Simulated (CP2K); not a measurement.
# Run report: WS2, single-point calculation

The run: single-point calculation of WS2 (R3m, 3 atoms in the cell). Method and program: with the settings of its input (CP2K 2026.2).

The structure derives from an entry of the Crystallography Open Database. The geometry comes from this level: r2scan-rvv10. It belongs to a series of runs on one base structure; here: EPS_SCF = 1e-9.

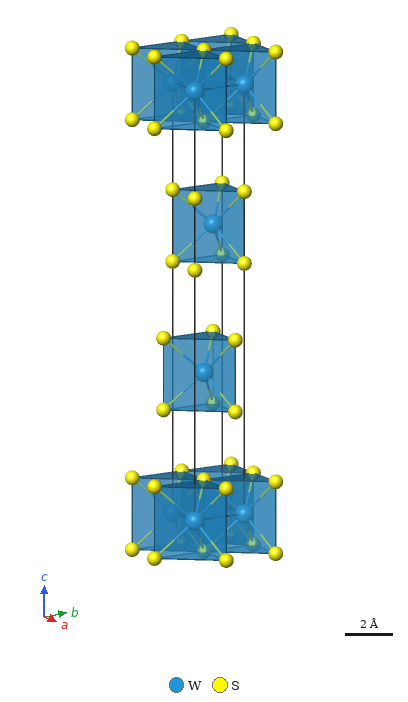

The structure as given in the input (polyhedral view of the cell 3 times as large as that of the calculation, set on its symmetry axes, seen slightly off an axis; polyhedra are completed across the faces of the cell).

Input
```
&GLOBAL
 PROJECT run
 RUN_TYPE ENERGY_FORCE
 PRINT_LEVEL LOW
&END GLOBAL
&FORCE_EVAL
 METHOD QS
 STRESS_TENSOR ANALYTICAL
 &DFT
  BASIS_SET_FILE_NAME BASIS_MOLOPT
  POTENTIAL_FILE_NAME GTH_POTENTIALS
  &QS
   EXTRAPOLATION USE_GUESS
  &END QS
  &MGRID
   CUTOFF 350
   REL_CUTOFF 50
  &END MGRID
  &XC
   &XC_FUNCTIONAL PBE
   &END XC_FUNCTIONAL
  &END XC
  &KPOINTS
   SCHEME MONKHORST-PACK 5 5 5
   SYMMETRY F
   FULL_GRID F
  &END KPOINTS
  &SCF
   ADDED_MOS 9
   EPS_SCF 1e-9
   MAX_SCF 80
   &DIAGONALIZATION
   &END DIAGONALIZATION
   &MIXING
    METHOD BROYDEN_MIXING
    ALPHA 0.3
   &END MIXING
   &SMEAR
    METHOD FERMI_DIRAC
    ELECTRONIC_TEMPERATURE [K] 232
   &END SMEAR
   &PRINT
    &ITERATION_INFO
    &END ITERATION_INFO
   &END PRINT
  &END SCF
  &PRINT
   &BAND_STRUCTURE
    FILE_NAME bands.bs
    ADDED_MOS 6
    &KPOINT_SET
     UNITS B_VECTOR
     SPECIAL_POINT 0.00000000 0.00000000 0.00000000
     NPOINTS 0
    &END KPOINT_SET
    &KPOINT_SET
     UNITS B_VECTOR
     SPECIAL_POINT -0.50000000 -0.50000000 -0.50000000
     NPOINTS 0
    &END KPOINT_SET
    &KPOINT_SET
     UNITS B_VECTOR
     SPECIAL_POINT -0.50000000 -0.18103194 -0.81896806
     NPOINTS 0
    &END KPOINT_SET
    &KPOINT_SET
     UNITS B_VECTOR
     SPECIAL_POINT -0.18103194 0.18103194 -0.50000000
     NPOINTS 0
    &END KPOINT_SET
    &KPOINT_SET
     UNITS B_VECTOR
     SPECIAL_POINT 0.00000000 0.00000000 -0.50000000
     NPOINTS 0
    &END KPOINT_SET
    &KPOINT_SET
     UNITS B_VECTOR
     SPECIAL_POINT 0.00000000 0.34051597 -0.34051597
     NPOINTS 0
    &END KPOINT_SET
    &KPOINT_SET
     UNITS B_VECTOR
     SPECIAL_POINT -0.34051597 0.00000000 -0.65948403
     NPOINTS 0
    &END KPOINT_SET
    &KPOINT_SET
     UNITS B_VECTOR
     SPECIAL_POINT -0.50000000 0.00000000 -0.50000000
     NPOINTS 0
    &END KPOINT_SET
    &KPOINT_SET
     UNITS B_VECTOR
     SPECIAL_POINT 0.00000000 0.17447900 -0.17708300
     NPOINTS 0
    &END KPOINT_SET
    &KPOINT_SET
     UNITS B_VECTOR
     SPECIAL_POINT -0.16292875 0.16292875 -0.50000000
     NPOINTS 0
    &END KPOINT_SET
   &END BAND_STRUCTURE
  &END PRINT
 &END DFT
 &SUBSYS
  &CELL
   A 6.50073000 0.00000000 0.00000000
   B 5.72695946 3.07594307 0.00000000
   C 5.72695946 1.44064840 2.71771190
  &END CELL
  &COORD
   SCALED
   W 0.00066622 0.00066622 0.00066622
   S 0.25055796 0.25055796 0.25055796
   S 0.41747582 0.41747582 0.41747582
  &END COORD
  &KIND W
   BASIS_SET DZVP-MOLOPT-SR-GTH
   POTENTIAL GTH-PBE
  &END KIND
  &KIND S
   BASIS_SET DZVP-MOLOPT-SR-GTH
   POTENTIAL GTH-PBE
  &END KIND
 &END SUBSYS
 &PRINT
  &STRESS_TENSOR
  &END STRESS_TENSOR
  &FORCES
  &END FORCES
 &END PRINT
&END FORCE_EVAL
```

Hardware: 2 threads of Arm Neoverse V1, 24 GiB of memory available, shared host.

Launch command:
```bash
cp2k.psmp -i run.inp
```

Output
```
iqvvm1

 CP2K| version string:                                       CP2K version 2026.2
 CP2K|            -lib tblite libvori libbqb
 CP2K| Input file name                                                   run.inp

 GLOBAL| Force Environment number                                              1
 GLOBAL| Cholesky decomposition library                                ScaLAPACK
 GLOBAL| Direct generalized diagonalization requested                          F
 GLOBAL| Matrix multiplication library                                 ScaLAPACK

 GENERATE|  Preliminary Number of Bonds generated:                             0
 GENERATE|  Achieved consistency in connectivity generation.

 *******************************************************************************
 *******************************************************************************
 **                                                                           **
 **     #####                         ##              ##                      **
 **    ##   ##            ##          ##              ##                      **
 **   ##     ##                       ##            ######                    **
 **   ##     ##  ##   ##  ##   #####  ##  ##   ####   ##    #####    #####    **
 **   ##     ##  ##   ##  ##  ##      ## ##   ##      ##   ##   ##  ##   ##   **
 **   ##  ## ##  ##   ##  ##  ##      ####     ###    ##   ######   ######    **
 **    ##  ###   ##   ##  ##  ##      ## ##      ##   ##   ##       ##        **
 **     #######   #####   ##   #####  ##  ##  ####    ##    #####   ##        **
 **           ##                                                    ##        **
 **                                                                           **
 **                                                ... make the atoms dance   **
 **                                                                           **
 **                      J. Chem. Phys. 152, 194103 (2020)                    **
 **                                                                           **
 *******************************************************************************

 TOTAL NUMBERS AND MAXIMUM NUMBERS

  Total number of            - Atomic kinds:                                   2
                             - Atoms:                                          3
                             - Shell sets:                                     3
                             - Shells:                                        18
                             - Primitive Cartesian functions:                 14
                             - Cartesian basis functions:                     59
                             - Spherical basis functions:                     52

  Maximum angular momentum of- Orbital basis functions:                        3
                             - Local part of the GTH pseudopotential:          2
                             - Non-local part of the GTH pseudopotential:      4

 SCF PARAMETERS         Density guess:                                    ATOMIC
                        --------------------------------------------------------
                        max_scf:                                              80
                        max_scf_history:                                       0
                        max_diis:                                              4
                        --------------------------------------------------------
                        eps_scf:                                        1.00E-09
                        eps_scf_history:                                0.00E+00
                        eps_diis:                                       1.00E-01
                        eps_eigval:                                     1.00E-05
                        --------------------------------------------------------
                        level_shift [a.u.]:                             0.000000
                        added MOs                                         9    0
                        --------------------------------------------------------
                        Mixing method:                            BROYDEN_MIXING
                                                charge density mixing in g-space
                        --------------------------------------------------------
                        Smear method:                                FERMI_DIRAC
                        Electronic temperature [K]:                        232.0
                        Electronic temperature [a.u.]:                  7.35E-04
                        Accuracy threshold:                             1.00E-10
                        --------------------------------------------------------
                        No outer SCF

 Extrapolation method: initial_guess

 Number of electrons:                                                         26
 Number of occupied orbitals:                                                 13
 Number of molecular orbitals:                                                22

 Number of orbital functions:                                                 52
 Number of independent orbital functions:                                     52

 SCF WAVEFUNCTION OPTIMIZATION

  ------------------------------------------------------------------------------
     1 NoMix/Diag. 0.30E+00    1.1     1.38281874       -89.2581215725 -8.93E+01
     2 Broy./Diag. 0.30E+00    1.8     0.07263558       -89.1317723721  1.26E-01
     3 Broy./Diag. 0.30E+00    1.8     0.01336012       -88.8296331770  3.02E-01
     4 Broy./Diag. 0.30E+00    1.9     0.01521793       -88.7767447145  5.29E-02
     5 Broy./Diag. 0.30E+00    1.9     0.00205390       -88.7607181241  1.60E-02
     6 Broy./Diag. 0.30E+00    1.9     0.00012773       -88.7610446993 -3.27E-04
     7 Broy./Diag. 0.30E+00    1.9     0.00020981       -88.7620842469 -1.04E-03
     8 Broy./Diag. 0.30E+00    1.8     0.00001374       -88.7627734307 -6.89E-04
     9 Broy./Diag. 0.30E+00    1.8     0.00001873       -88.7627856197 -1.22E-05
    10 Broy./Diag. 0.30E+00    1.9     0.00000341       -88.7627659943  1.96E-05
    11 Broy./Diag. 0.30E+00    1.9     0.00000461       -88.7627466197  1.94E-05
    12 Broy./Diag. 0.30E+00    1.9     0.00000077       -88.7627498245 -3.20E-06
    13 Broy./Diag. 0.30E+00    1.9     0.00000032       -88.7627524072 -2.58E-06
    14 Broy./Diag. 0.30E+00    1.9     0.00000006       -88.7627531131 -7.06E-07
    15 Broy./Diag. 0.30E+00    1.9     0.00000005       -88.7627527959  3.17E-07
    16 Broy./Diag. 0.30E+00    1.9     0.00000001       -88.7627527232  7.27E-08
    17 Broy./Diag. 0.30E+00    1.9     3.9131E-09       -88.7627526852  3.80E-08
    18 Broy./Diag. 0.30E+00    1.9     3.9986E-09       -88.7627526935 -8.34E-09
    19 Broy./Diag. 0.30E+00    1.9     1.8608E-09       -88.7627526905  3.01E-09
    20 Broy./Diag. 0.30E+00    1.9     1.1662E-09       -88.7627526872  3.28E-09
    21 Broy./Diag. 0.30E+00    1.9     1.3808E-10       -88.7627526837  3.51E-09

  *** SCF run converged in    21 steps ***

  Electronic density on regular grids:        -25.9999999999        0.0000000001
  Core density on regular grids:               25.9999999974       -0.0000000026
  Total charge density on r-space grids:       -0.0000000026
  Total charge density g-space grids:          -0.0000000026

  Overlap energy of the core charge distribution:               0.00000000328861
  Self energy of the core charge distribution:               -150.74906861990314
  Core Hamiltonian energy:                                     33.08063451947742
  Hartree energy:                                              41.19831954492155
  Exchange-correlation energy:                                -12.29263813151774
  Electronic entropic energy:                                  -0.00000000000005
  Fermi energy:                                                 0.33122776430339

  Total energy:                                               -88.76275268373332
  Total energy (extrapolated to T->0):                        -88.76275268373330

 KPOINTS| Band Structure Calculation
 KPOINTS| Number of k-point sets                                              10
 KPOINTS| Number of added MOs/bands                                            6
 KPOINTS| Number of k-points in set    1                                       1
 KPOINTS| In units of b-vector [2pi/Bohr]
 KPOINTS| Special point     1 not specifi     0.000000     0.000000     0.000000
 KPOINTS| Time for k-point line                                            0.004
 KPOINTS| Number of k-points in set    2                                       1
 KPOINTS| In units of b-vector [2pi/Bohr]
 KPOINTS| Special point     1 not specifi    -0.500000    -0.500000    -0.500000
 KPOINTS| Time for k-point line                                            0.004
 KPOINTS| Number of k-points in set    3                                       1
 KPOINTS| In units of b-vector [2pi/Bohr]
 KPOINTS| Special point     1 not specifi    -0.500000    -0.181032    -0.818968
 KPOINTS| Time for k-point line                                            0.004
 KPOINTS| Number of k-points in set    4                                       1
 KPOINTS| In units of b-vector [2pi/Bohr]
 KPOINTS| Special point     1 not specifi    -0.181032     0.181032    -0.500000
 KPOINTS| Time for k-point line                                            0.004
 KPOINTS| Number of k-points in set    5                                       1
 KPOINTS| In units of b-vector [2pi/Bohr]
 KPOINTS| Special point     1 not specifi     0.000000     0.000000    -0.500000
 KPOINTS| Time for k-point line                                            0.004
 KPOINTS| Number of k-points in set    6                                       1
 KPOINTS| In units of b-vector [2pi/Bohr]
 KPOINTS| Special point     1 not specifi     0.000000     0.340516    -0.340516
 KPOINTS| Time for k-point line                                            0.004
 KPOINTS| Number of k-points in set    7                                       1
 KPOINTS| In units of b-vector [2pi/Bohr]
 KPOINTS| Special point     1 not specifi    -0.340516     0.000000    -0.659484
 KPOINTS| Time for k-point line                                            0.004
 KPOINTS| Number of k-points in set    8                                       1
 KPOINTS| In units of b-vector [2pi/Bohr]
 KPOINTS| Special point     1 not specifi    -0.500000     0.000000    -0.500000
 KPOINTS| Time for k-point line                                            0.004
 KPOINTS| Number of k-points in set    9                                       1
 KPOINTS| In units of b-vector [2pi/Bohr]
 KPOINTS| Special point     1 not specifi     0.000000     0.174479    -0.177083
 KPOINTS| Time for k-point line                                            0.004
 KPOINTS| Number of k-points in set   10                                       1
 KPOINTS| In units of b-vector [2pi/Bohr]
 KPOINTS| Special point     1 not specifi    -0.162929     0.162929    -0.500000
 KPOINTS| Time for k-point line                                            0.004

 ENERGY| Total FORCE_EVAL ( QS ) energy [hartree]            -88.762752683430918

 FORCES| Atomic forces [hartree/bohr]
 FORCES|   Atom     x               y               z               |f|
 FORCES|      1 -5.47645584E-05 -1.36043781E-05 -8.26335786E-06   5.70308605E-05
 FORCES|      2 -1.97124307E-03 -4.95767625E-04 -2.98089594E-04   2.05437148E-03
 FORCES|      3  2.06472963E-03  5.19112738E-04  3.12214122E-04   2.15175838E-03
 FORCES| Sum     3.87220033E-05  9.74073463E-06  5.86117019E-06
 FORCES| Total atomic force                                       4.03562730E-05

 STRESS| Analytical stress tensor [bar]
 STRESS|                        x                   y                   z
 STRESS|      x        2.75302679885E+04   2.31523169595E+03   1.39250131007E+03
 STRESS|      y        2.31523169595E+03   1.89044251525E+04   3.50739945530E+02
 STRESS|      z        1.39250131007E+03   3.50739945530E+02   1.85309247747E+04
 STRESS| 1/3 Trace                                             2.16552059719E+04
 STRESS| Determinant                                           9.50719331116E+12

 STRESS| Eigenvectors and eigenvalues of the analytical stress tensor [bar]
 STRESS|                        1                   2                   3
 STRESS| Eigenvalues   1.83201746143E+04   1.83224525076E+04   2.83229907939E+04
 STRESS|      x          -0.070230682678     -0.272643616065      0.959548388478
 STRESS|      y          -0.293946526566      0.924868437435      0.241275388209
 STRESS|      z           0.953238213004      0.265110980638      0.145096785681
```

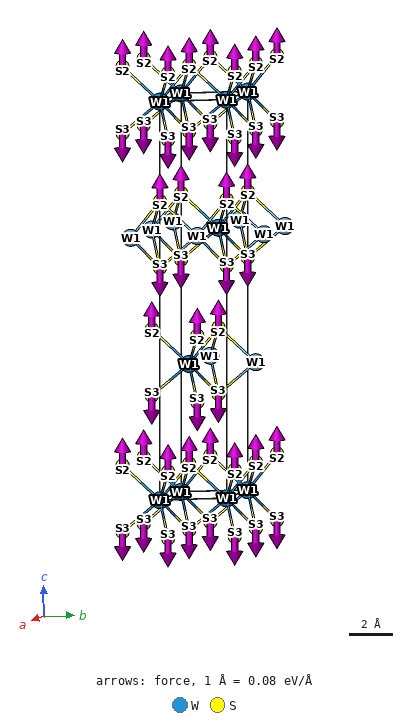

Forces on the atoms as pink arrows (ball-and-stick view of the cell 3 times as large as that of the calculation, set on its symmetry axes, seen slightly off an axis; neighbours outside the cell are drawn fainter; atoms are numbered from 1 in the order of the input); the smallest are left out. The largest act on S2, S3 (0.11 eV/Å). The geometry is not a stationary point of this energy.

Key numbers

| quantity | value |
| --- | --- |
| outcome | converged |
| space group (tolerance 0.01 Å) | R3m (160) |
| electrons treated | 26 |
| free energy | −2415.3575 eV |
| band gap | 1.11 eV |
| pressure | 2.17 GPa |
| largest force (length of the vector) | 0.111 eV/Å |
| wall time | 43 s (CPU time 80 s) |
| peak memory | 0.42 GiB |

Remarks

Settings noted for this run: EPS_SCF = 1e-9. Spin–orbit coupling is left out, which matters for W.
